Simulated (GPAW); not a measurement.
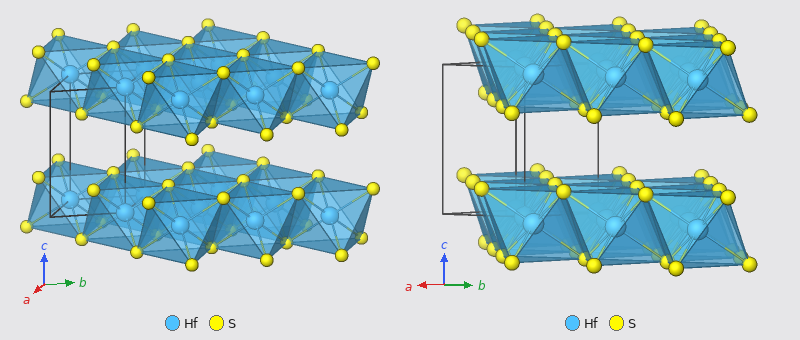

Polyhedra are drawn about Hf (bonds: Hf–S below 2.9 Å); other atoms are plain spheres. Two views of the same piece.

The compound is HfS2 (space group P-3m1, No. 164), taken as a cell listed in the Materials Project, as set up for an electronic-structure calculation.

Q: What figure surrounds each Hf atom, and what does it share with the other drawn polyhedra?

A: Hf: HfS6 octahedron, sharing edges with six neighbours.

Q: How do these polyhedra hang together as a whole?

A: They form layers of edge-sharing octahedra parallel to (001).

Run time: the PBE single point behind this (3 atoms in its input) took 45 s on one thread of Arm Neoverse V1. The host was shared with other jobs.
